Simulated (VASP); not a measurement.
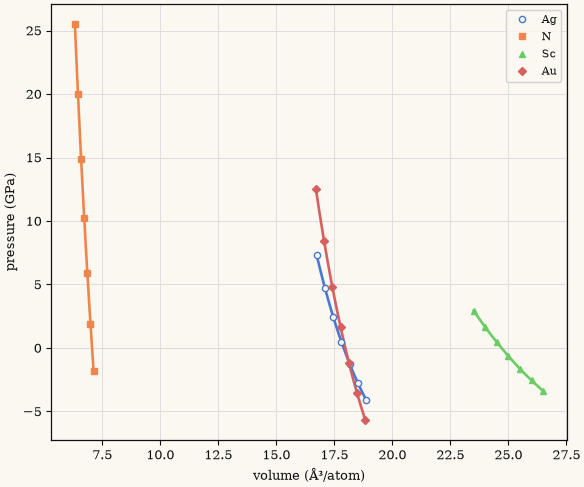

The plot gives the computed pressure against volume, with one curve for each element, for Ag, Au, N and Sc (all in space group P6_3/mmc (No. 194)).

Method: plane-wave DFT, no spin polarisation; energies at scaled volumes of the given cell, shape and fractions fixed, counted from the fit's minimum, third-order Birch-Murnaghan fit (VASP 6.6.1). Level: PBE.

- occupations: Fermi–Dirac
- smearing width: 0.05 eV
- potentials: VASP PAW PBE potentials, recommended
- wave cutoff: 520 eV

Settings that differ: Ag: k mesh 10×10×6; N: k mesh 12×12×11; Sc: k mesh 9×9×5; Au: k mesh 11×11×6.

Give the values behind the plot as a table.

Ag:
| volume (Å³/atom) | pressure (GPa) |
| --- | --- |
| 16.74 | 7.31 |
| 17.09 | 4.73 |
| 17.45 | 2.46 |
| 17.81 | 0.48 |
| 18.16 | −1.26 |
| 18.52 | −2.78 |
| 18.87 | −4.11 |

N:
| volume (Å³/atom) | pressure (GPa) |
| --- | --- |
| 6.3198 | 25.53 |
| 6.4543 | 19.97 |
| 6.5888 | 14.88 |
| 6.7232 | 10.20 |
| 6.8577 | 5.89 |
| 6.9921 | 1.91 |
| 7.1266 | −1.79 |

Sc:
| volume (Å³/atom) | pressure (GPa) |
| --- | --- |
| 23.50 | 2.94 |
| 24.00 | 1.64 |
| 24.50 | 0.45 |
| 25.00 | −0.64 |
| 25.50 | −1.65 |
| 26.00 | −2.56 |
| 26.50 | −3.40 |

Au:
| volume (Å³/atom) | pressure (GPa) |
| --- | --- |
| 16.70 | 12.52 |
| 17.06 | 8.40 |
| 17.42 | 4.79 |
| 17.77 | 1.62 |
| 18.13 | −1.16 |
| 18.48 | −3.58 |
| 18.84 | −5.69 |

Keep in mind: spin-orbit coupling left out, heavy elements (Au); the atomic fractions, and in a volume scan the shape, are frozen while scaling, which makes layered, chain and framework solids too stiff.

Wall time of the runs with 2 atoms in the input: PBE single point (4 runs), 16 to 26 s each; PBE equation of state (27 runs), 14 s to 2.4 min each. They ran on one MPI rank of various AMD EPYC and Intel Xeon processors. Launch command: `mpirun -np 1 vasp_std > vasp.out`. Each time covers all that its run computed. The hosts were shared, so the times are rough.
